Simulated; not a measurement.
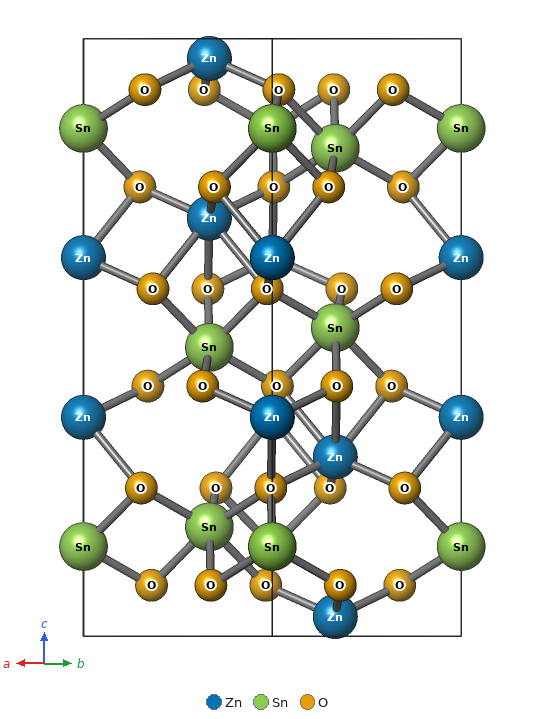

Crystal structure, ball-and-stick style, seen along [110]. The conventional unit cell is drawn as a box.

Cell dimensions are a = 5.210 Å, b = 5.210 Å, c = 14.278 Å, α = 90.00°, β = 90.00°, γ = 120.00°.

The composition is ZnSnO3.

To which lattice type does it belong?

Answer. Rhombohedral (trigonal R) lattice; the crystal system is trigonal.

How many neighbours does O have, and of what kind?

Answer. Two Zn and two Sn (about 2.0 to 2.3 Å to Zn, 2.0 to 2.1 Å to Sn).

How many neighbours does Zn have, and of what kind?

Answer. Each Zn has six O at about 2.0 to 2.3 Å. Not all metal-metal contacts are counted.

How do the bonded atoms link up through the crystal?

Answer. The bonds build a three-dimensional framework.

Its origin is a structure listed in the Materials Project. The cell was then strained or its atoms displaced on purpose. It was run through an electronic-structure code as a DFT input.

At this level of theory the cell isn't at rest (compressed, at 13 GPa), so its distances can differ from those at equilibrium, the more so the softer the solid.

Time and hardware: the PBE single point behind this (10 atoms in its input) took 9.1 s of wall time on 2 threads of Intel Xeon at 2.7 GHz, with a peak memory of 0.56 GiB. Launch command: `dft run input.yaml --threads 2 --pin off --max-ram 5120MiB --backend cpu --events-out ev --progress --plain --runs-dir out`. The host was shared, and the program was a development build.
